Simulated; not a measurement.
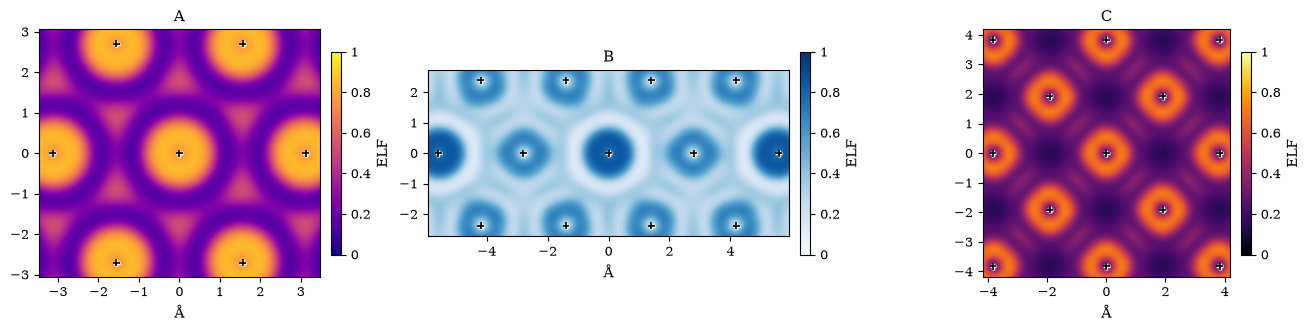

The electron localisation function of 3 systems, each on a plane through atoms (crosses mark nuclei in the plane).

Theory: DFT PBEsol, scalar-relativistic, plane waves, PAW.

System 1: Ir, the (010) plane of the conventional cell. Space group Fm-3m; a cell that goes back to a database of computed crystals (as listed there, or changed since), not necessarily the ambient phase; computed without spin polarisation.

```cif
data_structure
_symmetry_space_group_name_H-M 'P 1'
_symmetry_Int_Tables_number 1
_cell_length_a 3.8301
_cell_length_b 3.8301
_cell_length_c 3.8301
_cell_angle_alpha 90.000
_cell_angle_beta 90.000
_cell_angle_gamma 90.000
_cell_volume 56.19
loop_
_atom_site_label
_atom_site_type_symbol
_atom_site_fract_x
_atom_site_fract_y
_atom_site_fract_z
_atom_site_occupancy
Ir1 Ir 0.00000 0.00000 0.00000 1
Ir2 Ir 0.50000 0.50000 0.00000 1
Ir3 Ir 0.50000 0.00000 0.50000 1
Ir4 Ir 0.00000 0.50000 0.50000 1
```

System 2: Hf, the (001) plane of the calculation cell. Space group Fm-3m; a cell that goes back to a database of computed crystals (as listed there, or changed since), not necessarily the ambient phase.

```yaml
crystal:
  lattice:
    - [-4.41841, 4.41841, 0.00000]
    - [-4.41841, 0.00000, 4.41841]
    - [0.00000, 4.41841, 4.41841]
  atoms:
    - { symbol: Hf, position: [0.00000, 0.00000, 0.00000] }
    - { symbol: Hf, position: [0.50000, 0.00000, 0.00000] }
    - { symbol: Hf, position: [0.00000, 0.50000, 0.00000] }
    - { symbol: Hf, position: [0.00000, 0.00000, 0.50000] }
    - { symbol: Hf, position: [0.50000, 0.50000, 0.00000] }
    - { symbol: Hf, position: [0.50000, 0.00000, 0.50000] }
    - { symbol: Hf, position: [0.00000, 0.50000, 0.50000] }
    - { symbol: Hf, position: [0.50000, 0.50000, 0.50000] }
```

System 3: HfIr3, the (010) plane of the calculation cell. Space group Cmmm; a cell that goes back to a database of computed crystals (as listed there, or changed since), not necessarily the ambient phase; computed without spin polarisation.

Match each panel to its system.

Panel A is system 2, Hf: the plane holds Hf. Hf–Hf (3.12 Å): the ELF is about 0.25 at the midpoint: no localised pair shows between them. Panel B is system 3, HfIr3: the plane holds Hf and Ir. Hf–Ir (2.79 Å): the ELF is about 0.30 at the midpoint (no shared electron pair shows on this line). Panel C is system 1, Ir: the plane holds Ir. Ir–Ir (2.71 Å): the ELF is about 0.35 at the midpoint.

Timing: 3 timed runs behind this (PBEsol cell relaxation) needed 13 s to 4.1 min of wall time each, on one thread of Arm Neoverse V1 or Intel Xeon 6975P-C (Granite Rapids). Launch command: `dft run input.yaml --threads 1 --pin off --max-ram 2560MiB --backend cpu --events-out ev --progress --plain --runs-dir out`. The hosts were shared with other jobs. The program was a development build.
